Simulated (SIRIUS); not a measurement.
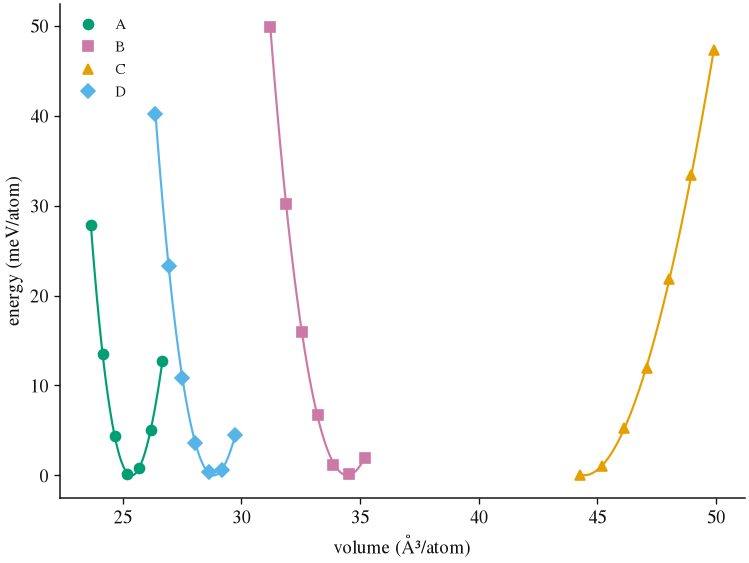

Plotted: energy against volume, with one curve for each compound, for HgSe, HgTe, InP and SnTe (all in space group F-43m (No. 216)). The labels are replaced by letters.

Method: all-electron LAPW DFT, no spin polarisation; energies at scaled volumes of the given cell, shape and fractions fixed, counted from the fit's minimum, third-order Birch-Murnaghan fit (SIRIUS 7.12.0). Level: PBEsol.

- occupations: Fermi–Dirac
- smearing width: 0.05 eV
- potentials: all electron FP LAPW

### Which letter stands for which compound?

A: InP; B: HgTe; C: SnTe; D: HgSe.

Note: spin-orbit coupling left out, heavy elements (HgTe, HgSe).

Time and hardware: 4 timed runs behind this (PBEsol equation of state) took 5.3 to 11 min of wall time each, on one thread of Arm Neoverse V2 or Intel Xeon Platinum 8488C (Sapphire Rapids). Shared hosts.
